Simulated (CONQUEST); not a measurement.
# GeSe (Fm-3m) in CONQUEST: equation of state

How stiff is GeSe in PBE, and what volume does it want? The cell is scaled to several volumes.

Everything below comes from runs of CONQUEST 1.3. Logs are shortened: lines on timing, memory, paths and dates and some standing lists are left out, and cuts for length are marked.

## 1. The structure

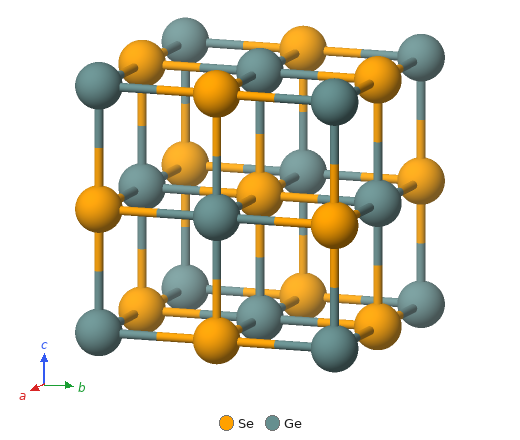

The structure, seen slightly off an axis (selenium orange, germanium teal).

Measurements of this composition are mostly on another form, of space group No. 62.

## 2. Equation of state, PBE, 20.82 Å³/atom (volume scaled by 0.94)

Input file Conquest_input:

```
IO.Title GeSe
IO.Coordinates coords.dat
IO.FractionalAtomicCoords T
IO.Iprint 2
IO.Iprint_init 1
General.NumberOfSpecies 2
General.PseudopotentialType hamann
AtomMove.TypeOfRun static
AtomMove.FullStress T
Grid.PointsAlongX 40
Grid.PointsAlongY 40
Grid.PointsAlongZ 60
DM.SolutionMethod diagon
Diag.MPMesh T
Diag.GammaCentred T
Diag.MPMeshX 7
Diag.MPMeshY 7
Diag.MPMeshZ 5
Diag.kT 0.00183747
minE.SCTolerance 1e-6
SC.MaxIters 100
IO.AtomChargeOutput T
%block ChemicalSpeciesLabel
1 78.960 Se
2 72.610 Ge
%endblock
```

Input file coords.dat:

```
    7.3523088841     0.0000000000     0.0000000000
    0.0000000000     7.3523088841     0.0000000000
    0.0000000000     0.0000000000    10.3977349391
4
  0.0000000000   0.0000000000   0.5000000000 1 T T T
  0.5000000000   0.5000000000   0.0000000000 1 T T T
  0.0000000000   0.0000000000   0.0000000000 2 T T T
  0.5000000000   0.5000000000   0.5000000000 2 T T T
```

Potentials or basis: PseudoDojo NC PBE, DZP, grid of 40 × 40 × 60 points.

Started as:

```console
Conquest
```

Output:

```text
Simulation cell dimensions:     7.3523 a0 x     7.3523 a0 x    10.3977 a0

      Atomic coordinates (a0)
         Atom         X         Y         Z  Species
            1    0.0000    0.0000    5.1989        1
            2    3.6762    3.6762    0.0000        1
            3    0.0000    0.0000    0.0000        2
            4    3.6762    3.6762    5.1989        2

         Monkhorst-Pack mesh:   7 x   7 x   5 gamma-centred
        This calculation includes non-local pseudopotentials,
         with a maximum core radius of      7.09479220

    Job title: GeSe
    Job to be run: static calculation

[... 5 lines left out ...]
      Using Fermi-Dirac smearing

    Integration grid size:     40 x   40 x   60

    Integration grid spacing:  0.184 a0 x 0.184 a0 x 0.173 a0

    Number of species:  2
    --------------------------------------------------------
    |   #  mass (au)  Charge (e)  SF Rad (a0)  NSF  Label  |
    --------------------------------------------------------
    |   1     78.960      16.000        6.617   18  Se     |
    |   2     72.610      14.000        7.352   18  Ge     |
    --------------------------------------------------------
          SCF tolerance:                 0.00000100
          SCF iterations:               100

    The functional used will be GGA PBE96

           radial cut-off to be used is taken to be max PAO cut-off radius for this species:    6.366323

           greatest ang. mom. for making density from PAOs:  2

           radial cut-off to be used is taken to be max PAO cut-off radius for this species:    7.094792

           greatest ang. mom. for making density from PAOs:  2
    Minimum blocs/proc is     1500. Maximum blocs/proc is     1500
    set_atom_dens: In set_atomic_density, electrons :      60.000000000000
 matrix_size & matrix_size_padH =           72          72

    Screened ion int: energy:    -325.365815111556 Ha

    new_SC_potl: Starting.  Tolerance:  0.10000E-05

    PulayMixSC: Starting Pulay mixing, A_up =  0.500 A_dn =  0.500
    PulayMixSC: Spin non-polarised calculation.
          Harris-Foulkes Energy            :      -421.099187193058583 Ha
          GroundState Energy (E-(1/2)TS)   :      -421.099187490123597 Ha
          Free Energy (E-TS)               :      -421.099187787188612 Ha
          DFT Total Energy                 :      -421.083363259269731 Ha
          Total number of electrons        :        59.999999999999446
    PulayMixSC: Pulay iteration     1 residual:              0.93608E-03
          Harris-Foulkes Energy            :      -421.091527266865057 Ha
          GroundState Energy (E-(1/2)TS)   :      -421.091527991381270 Ha
          Free Energy (E-TS)               :      -421.091528715897539 Ha
          DFT Total Energy                 :      -421.090516175793027 Ha
          Total number of electrons        :        60.000014771171926
    PulayMixSC: Pulay iteration     2 residual:              0.33294E-03
          Harris-Foulkes Energy            :      -421.090989408692849 Ha
          GroundState Energy (E-(1/2)TS)   :      -421.090989935732296 Ha
          Free Energy (E-TS)               :      -421.090990462771799 Ha
          DFT Total Energy                 :      -421.090912736568612 Ha
          Total number of electrons        :        60.000023112833219
    PulayMixSC: Pulay iteration     3 residual:              0.12254E-03
          Harris-Foulkes Energy            :      -421.090952227406603 Ha
          GroundState Energy (E-(1/2)TS)   :      -421.090952778776568 Ha
          Free Energy (E-TS)               :      -421.090953330146533 Ha
          DFT Total Energy                 :      -421.090953235917993 Ha
          Total number of electrons        :        60.000027930649722
    PulayMixSC: Pulay iteration     4 residual:              0.22569E-04
          Harris-Foulkes Energy            :      -421.090953569999897 Ha
          GroundState Energy (E-(1/2)TS)   :      -421.090954122111157 Ha
          Free Energy (E-TS)               :      -421.090954674222473 Ha
          DFT Total Energy                 :      -421.090953553641157 Ha
          Total number of electrons        :        60.000029384510540
    PulayMixSC: Pulay iteration     5 residual:              0.20265E-05
          Harris-Foulkes Energy            :      -421.090953619909499 Ha
          GroundState Energy (E-(1/2)TS)   :      -421.090954173010800 Ha
          Free Energy (E-TS)               :      -421.090954726112045 Ha
          DFT Total Energy                 :      -421.090953611139241 Ha
          Total number of electrons        :        60.000029039112398
    PulayMixSC: Pulay iteration     6 residual:              0.72814E-06
    PulayMixSC: Reached SCF tolerance of  0.72814E-06 after      6 iterations
      | Number of electrons      =        60.000029
      |* band energy as 2Tr[K.H] =       -67.649802452241346 Ha
      |  screened ion-ion energy =      -325.365815111556003 Ha
      |  Ha correction           =         0.877014284480315 Ha
      |  XC correction           =       -28.952340491162335 Ha
      | GS Energy as E-(1/2)TS   =      -421.090954173010800 Ha
      | Free Energy as E-TS      =      -421.090954726112045 Ha
      |* Harris-Foulkes energy   =      -421.090953619909499 Ha
      |* DFT total energy        =      -421.090953611139241 Ha
      |  estimated accuracy      =        -0.000000008770257 Ha

    force: Forces on atoms (Ha/a0)
    force:  Atom   X              Y              Z
    force:     1  -0.0000000000   0.0000000000  -0.0000000000
    force:     2   0.0000000000   0.0000000000   0.0000000000
    force:     3  -0.0000000000  -0.0000000000  -0.0000000000
    force:     4   0.0000000000   0.0000000000  -0.0000000000

    force: Maximum force :        0.00000000(Ha/a0) on atom         2 in z direction
    force: Force Residual:        0.00000000 Ha/a0
    force: Total stress:         -7.32264318     0.00000000    -0.00000000 GPa
                             0.00000000    -7.32264318    -0.00000000
                            -0.00000000    -0.00000000    -7.29533741
    force: Average pressure:      7.31354126 GPa

    force: Finished force
    get_E_and_F: Change in energy during last step of electronic optimisation: -0.49910E-07

    BIBLIOGRAPHY: Please consider citing the following references in the conquest.bib file

    CONQUEST:         Bowler2002pt, Miyazaki2004, Nakata2020
    Basis:            Bowler2019
    DM:               Bowler:2006xr
    Pseudopotentials: Hamann2013, Bowler2019
    XC functional:    Perdew1996
```

It took 43 s on 1 thread of Intel Xeon 6975P-C (Granite Rapids), shared host; peak memory 0.71 GiB.

What came out:

```
Free energy            : -11458.4686 eV
Pressure               : 7.3 GPa
Band gap on the k mesh : 0.79 eV
Mulliken charges       : Se -0.35; Ge +0.35 e
```

Caveat: Mulliken charges move with the basis; an odd mesh through Γ misses points on the zone boundary, where band edges often lie; the basis of atomic orbitals isn't converged, which shifts pressures, moduli and gaps.

## 3. Equation of state, PBE, 21.27 Å³/atom (volume scaled by 0.96)

Conquest_input is that of step 2.

Input file coords.dat:

```
    7.4040874132     0.0000000000     0.0000000000
    0.0000000000     7.4040874132     0.0000000000
    0.0000000000     0.0000000000    10.4709608372
4
  0.0000000000   0.0000000000   0.5000000000 1 T T T
  0.5000000000   0.5000000000   0.0000000000 1 T T T
  0.0000000000   0.0000000000   0.0000000000 2 T T T
  0.5000000000   0.5000000000   0.5000000000 2 T T T
```

Potentials or basis: PseudoDojo NC PBE, DZP, grid of 40 × 40 × 60 points.

Started as:

```console
Conquest
```

It took 42 s on 1 thread of Intel Xeon 6975P-C (Granite Rapids), shared host; peak memory 0.71 GiB.

The run converged. Its results:

```
Free energy            : -11458.5414 eV
Pressure               : 5.8 GPa
Band gap on the k mesh : 0.81 eV
Mulliken charges       : Se -0.35; Ge +0.35 e
```

Caveat: Mulliken charges move with the basis; an odd mesh through Γ misses points on the zone boundary, where band edges often lie; the basis of atomic orbitals isn't converged, which shifts pressures, moduli and gaps.

## 4. Equation of state, PBE, 21.71 Å³/atom (volume scaled by 0.98)

Conquest_input is that of step 3.

Input file coords.dat:

```
    7.4551516986     0.0000000000     0.0000000000
    0.0000000000     7.4551516986     0.0000000000
    0.0000000000     0.0000000000    10.5431766422
4
  0.0000000000   0.0000000000   0.5000000000 1 T T T
  0.5000000000   0.5000000000   0.0000000000 1 T T T
  0.0000000000   0.0000000000   0.0000000000 2 T T T
  0.5000000000   0.5000000000   0.5000000000 2 T T T
```

Potentials or basis: PseudoDojo NC PBE, DZP, grid of 40 × 40 × 60 points.

Started as:

```console
Conquest
```

Output:

```text
Simulation cell dimensions:     7.4552 a0 x     7.4552 a0 x    10.5432 a0

      Atomic coordinates (a0)
         Atom         X         Y         Z  Species
            1    0.0000    0.0000    5.2716        1
            2    3.7276    3.7276    0.0000        1
            3    0.0000    0.0000    0.0000        2
            4    3.7276    3.7276    5.2716        2

         Monkhorst-Pack mesh:   7 x   7 x   5 gamma-centred
        This calculation includes non-local pseudopotentials,
         with a maximum core radius of      7.09479220

    Job title: GeSe
    Job to be run: static calculation

[... 5 lines left out ...]
      Using Fermi-Dirac smearing

    Integration grid size:     40 x   40 x   60

    Integration grid spacing:  0.186 a0 x 0.186 a0 x 0.176 a0

    Number of species:  2
    --------------------------------------------------------
    |   #  mass (au)  Charge (e)  SF Rad (a0)  NSF  Label  |
[... 59 lines left out ...]
          DFT Total Energy                 :      -421.095660482525886 Ha
          Total number of electrons        :        60.000063140836829
    PulayMixSC: Pulay iteration     6 residual:              0.94377E-06
    PulayMixSC: Reached SCF tolerance of  0.94377E-06 after      6 iterations
      | Number of electrons      =        60.000063
      |* band energy as 2Tr[K.H] =       -67.610147960551856 Ha
      |  screened ion-ion energy =      -325.464295082947388 Ha
      |  Ha correction           =         0.948714486541890 Ha
      |  XC correction           =       -28.969916399165058 Ha
      | GS Energy as E-(1/2)TS   =      -421.095660826236838 Ha
      | Free Energy as E-TS      =      -421.095661154237291 Ha
      |* Harris-Foulkes energy   =      -421.095660498236384 Ha
      |* DFT total energy        =      -421.095660482525886 Ha
      |  estimated accuracy      =        -0.000000015710498 Ha

    force: Forces on atoms (Ha/a0)
    force:  Atom   X              Y              Z
    force:     1  -0.0000000000  -0.0000000000   0.0000000000
    force:     2   0.0000000000   0.0000000000  -0.0000000000
    force:     3   0.0000000000   0.0000000000  -0.0000000000
    force:     4   0.0000000000   0.0000000000  -0.0000000000

    force: Maximum force :        0.00000000(Ha/a0) on atom         4 in z direction
    force: Force Residual:        0.00000000 Ha/a0
    force: Total stress:         -4.19874193     0.00000000     0.00000000 GPa
                             0.00000000    -4.19874193    -0.00000000
                             0.00000000     0.00000000    -4.02752015
    force: Average pressure:      4.14166800 GPa

    force: Finished force
    get_E_and_F: Change in energy during last step of electronic optimisation: -0.43171E-07

    BIBLIOGRAPHY: Please consider citing the following references in the conquest.bib file

    CONQUEST:         Bowler2002pt, Miyazaki2004, Nakata2020
    Basis:            Bowler2019
    DM:               Bowler:2006xr
    Pseudopotentials: Hamann2013, Bowler2019
    XC functional:    Perdew1996
```

It took 43 s on 1 thread of Intel Xeon 6975P-C (Granite Rapids), shared host; peak memory 0.7 GiB.

What came out:

- Free energy: -11458.5967 eV
- Pressure: 4.1 GPa
- Band gap on the k mesh: 0.83 eV
- Mulliken charges: Se -0.35; Ge +0.35 e

Caveat: Mulliken charges move with the basis; an odd mesh through Γ misses points on the zone boundary, where band edges often lie; the basis of atomic orbitals isn't converged, which shifts pressures, moduli and gaps; the real-space grid breaks the cell's symmetry a little.

## 5. Equation of state, PBE, 22.15 Å³/atom

Conquest_input is that of step 4.

Input file coords.dat:

```
    7.5055258733     0.0000000000     0.0000000000
    0.0000000000     7.5055258733     0.0000000000
    0.0000000000     0.0000000000    10.6144164833
4
  0.0000000000   0.0000000000   0.5000000000 1 T T T
  0.5000000000   0.5000000000   0.0000000000 1 T T T
  0.0000000000   0.0000000000   0.0000000000 2 T T T
  0.5000000000   0.5000000000   0.5000000000 2 T T T
```

Started as:

```console
Conquest
```

Run time: 45 s. Hardware: 1 thread of Intel Xeon 6975P-C (Granite Rapids), shared host; peak memory 0.66 GiB.

Results (log left out):

| Quantity | Value |
| --- | --- |
| Free energy | -11458.6327 eV |
| Pressure | 2.4 GPa |
| Band gap on the k mesh | 0.85 eV |
| Mulliken charges | Se -0.34; Ge +0.34 e |

Caveat: Mulliken charges move with the basis; an odd mesh through Γ misses points on the zone boundary, where band edges often lie; the basis of atomic orbitals isn't converged, which shifts pressures, moduli and gaps; the real-space grid breaks the cell's symmetry a little.

## 6. Equation of state, PBE, 22.59 Å³/atom (volume scaled by 1.02)

Conquest_input is that of step 5.

Input file coords.dat:

```
    7.5552327913     0.0000000000     0.0000000000
    0.0000000000     7.5552327913     0.0000000000
    0.0000000000     0.0000000000    10.6847126808
4
  0.0000000000   0.0000000000   0.5000000000 1 T T T
  0.5000000000   0.5000000000   0.0000000000 1 T T T
  0.0000000000   0.0000000000   0.0000000000 2 T T T
  0.5000000000   0.5000000000   0.5000000000 2 T T T
```

Potentials or basis: PseudoDojo NC PBE, DZP, grid of 40 × 40 × 60 points.

Started as:

```console
Conquest
```

Run time: 46 s. Hardware: 1 thread of Intel Xeon 6975P-C (Granite Rapids), shared host; peak memory 0.66 GiB.

Results (log left out):

```yaml
Free_energy: -11458.6536 eV
Pressure: 1.3 GPa
Band_gap_on_the_k_mesh: 0.87 eV
Mulliken_charges: Se -0.34; Ge +0.34 e
```

Caveat: Mulliken charges move with the basis; an odd mesh through Γ misses points on the zone boundary, where band edges often lie; the basis of atomic orbitals isn't converged, which shifts pressures, moduli and gaps; the real-space grid breaks the cell's symmetry a little.

## 7. Equation of state, PBE, 23.04 Å³/atom (volume scaled by 1.04)

Conquest_input is that of step 6.

Input file coords.dat:

```
    7.6042941192     0.0000000000     0.0000000000
    0.0000000000     7.6042941192     0.0000000000
    0.0000000000     0.0000000000    10.7540958761
4
  0.0000000000   0.0000000000   0.5000000000 1 T T T
  0.5000000000   0.5000000000   0.0000000000 1 T T T
  0.0000000000   0.0000000000   0.0000000000 2 T T T
  0.5000000000   0.5000000000   0.5000000000 2 T T T
```

Started as:

```console
Conquest
```

It took 47 s on 1 thread of Intel Xeon 6975P-C (Granite Rapids), shared host; peak memory 0.66 GiB.

Results (log left out):

* Free energy: -11458.6624 eV
* Pressure: 0.3 GPa
* Band gap on the k mesh: 0.89 eV
* Mulliken charges: Se -0.34; Ge +0.34 e

Caveat: Mulliken charges move with the basis; an odd mesh through Γ misses points on the zone boundary, where band edges often lie; the basis of atomic orbitals isn't converged, which shifts pressures, moduli and gaps.

## 8. Equation of state, PBE, 23.48 Å³/atom (volume scaled by 1.06)

Conquest_input is that of step 7.

Input file coords.dat:

```
    7.6527304195     0.0000000000     0.0000000000
    0.0000000000     7.6527304195     0.0000000000
    0.0000000000     0.0000000000    10.8225951488
4
  0.0000000000   0.0000000000   0.5000000000 1 T T T
  0.5000000000   0.5000000000   0.0000000000 1 T T T
  0.0000000000   0.0000000000   0.0000000000 2 T T T
  0.5000000000   0.5000000000   0.5000000000 2 T T T
```

Started as:

```console
Conquest
```

It took 44 s on 1 thread of Intel Xeon 6975P-C (Granite Rapids), shared host; peak memory 0.66 GiB.

It converged, with:

| Quantity | Value |
| --- | --- |
| Free energy | -11458.6596 eV |
| Pressure | -0.9 GPa |
| Band gap on the k mesh | 0.90 eV |
| Mulliken charges | Se -0.34; Ge +0.34 e |

Caveat: Mulliken charges move with the basis; an odd mesh through Γ misses points on the zone boundary, where band edges often lie; the basis of atomic orbitals isn't converged, which shifts pressures, moduli and gaps; the real-space grid breaks the cell's symmetry a little.

## 9. Equation of state, PBE

Potentials or basis: PseudoDojo NC PBE, DZP, grid of 40 × 40 × 60 points.

No new run: the results of the series are fitted here.

Results:

| Item | Value |
| --- | --- |
| Equilibrium volume | 23.14 Å³/atom |
| Bulk modulus | 52 GPa |
| Pressure derivative of the bulk modulus | 6.6 |

Energy against volume, from the lowest point:
| volume (Å³/atom) | energy (meV/atom) |
| --- | --- |
| 20.822 | 48.44 |
| 21.265 | 30.25 |
| 21.708 | 16.42 |
| 22.151 | 7.41 |
| 22.594 | 2.19 |
| 23.037 | 0.00 |
| 23.481 | 0.69 |

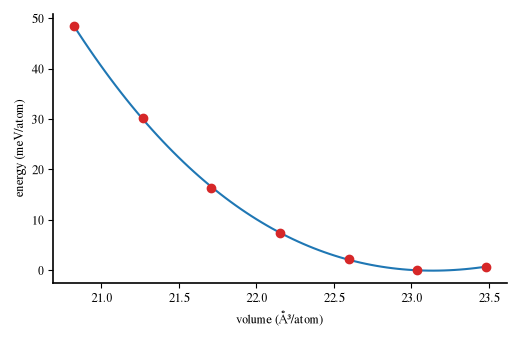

E(V) and its fit.

Caveat: the DZP basis gives volumes some 2 % larger than converged bases do, and moduli off by several per cent; the basis of atomic orbitals isn't converged, which shifts pressures, moduli and gaps. Zero-point motion and thermal expansion aren't in these numbers.
